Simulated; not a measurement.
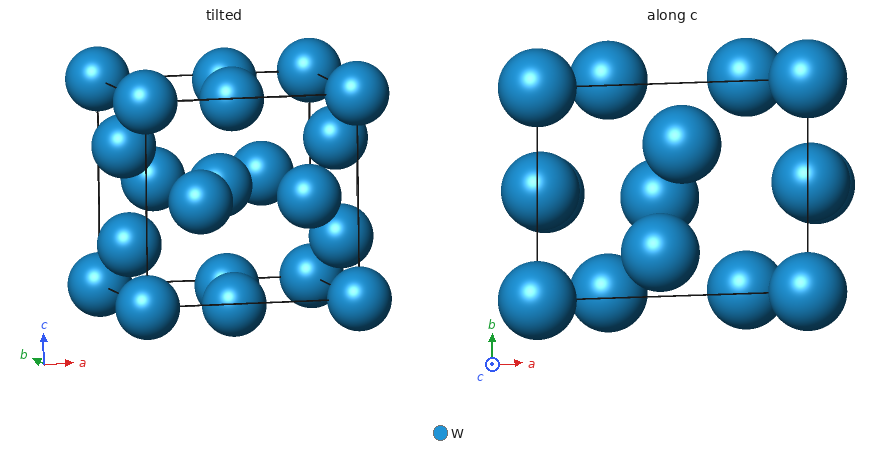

Drawn in the spheres-only manner and seen slightly off an axis and along the c axis. Thin lines show the unit cell, with boundary atoms drawn in all their periodic places.

W, a = 5.73 Å, b = 4.51 Å, c = 5.33 Å, α = 87.43°, β = 90.06°, γ = 88.11°.

Run with DFT PBEsol, scalar-relativistic, plane waves, PAW and these settings: plane waves up to 420 eV, the zone sampled with 8×8×8 points, Gaussian smearing of 0.15 eV, no spin polarisation.

Question: Is it conducting or gapped at this level?

Answer: No gap: in this calculation bands cross the Fermi level.

Question: Would the cell expand or shrink if it could?

Answer: The computed pressure is -2.8 GPa (stretched: it would shrink). The stress isn't hydrostatic: its largest component is 29.4 GPa in size.

The model was built from a structure as deposited in the Crystallography Open Database. The cell was then strained or its atoms displaced on purpose. A calculation with the program used it as input.

At this level of theory the cell isn't at rest (force components up to 4.3 eV/Å), so its distances can differ from those at equilibrium, the more so the softer the solid.

The PBEsol single point behind this (8 atoms in its input) took 80 s (wall time) on 2 threads of Arm Neoverse V2, with a peak memory of 1.6 GiB. Command: `dft run input.yaml --threads 2 --pin off --max-ram 5120MiB --backend cpu --events-out ev --progress --plain --runs-dir out`. The host was shared, and the program was a development build.
